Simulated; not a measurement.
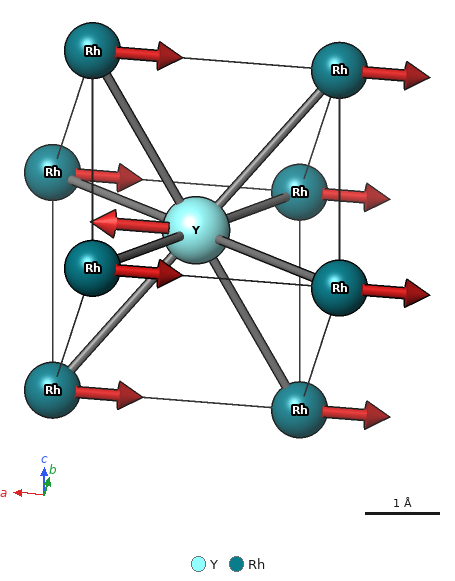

One vibrational mode of solid YRh at the zone centre. The red arrows are the displacements of the atoms (eigenvector over the root of the mass), of arbitrary overall length and sign. A ball-and-stick model of the cell of the calculation, seen from a free direction.

Computed with DFT PBEsol, scalar-relativistic, plane waves, PAW.

Input file:
```yaml
crystal:
  lattice:
    - [3.3844619968, 0.0, 0.0]
    - [0.0, 3.3844619968, 0.0]
    - [0.0, 0.0, 3.3844619968]
  atoms:
    - { symbol: "Y", position: [0.5, 0.5, 0.5] }
    - { symbol: Rh, position: [0.0, 0.0, 0.0] }
basis:
  ecutwfc: 420
kpoints:
  mp_grid: { grid: [12, 12, 12] }
hamiltonian:
  xc: pbesol
scf:
  occupations: { method: fermi_dirac, width: 0.15 }
output:
  eigenvalues: true
phonons:
  method: dfpt
  eigenvectors: true
```

Command:
```bash
dft run input.yaml --threads 1 --pin off --max-ram 3072MiB --backend cpu --events-out ev --progress --plain --runs-dir out
```

The frequencies depend somewhat on the k-mesh and the smearing.

**Give the symmetry, activity and frequency of this mode.**

This is the T₁u mode (triply degenerate; one member of the set is drawn) at 145 cm⁻¹, the only optical level, infrared-active by symmetry. The Y sublattice moves against the Rh sublattice, along a; the kinetic energy is shared as Y 54 %, Rh 46 %. The crystal is a metal, so free carriers screen the infrared response.

A run of the PBEsol phonon calculation behind this took 30 s (wall time) on one thread of Arm Neoverse V2, with a peak memory of 0.68 GiB. The host was shared with other jobs. The program was a development build.
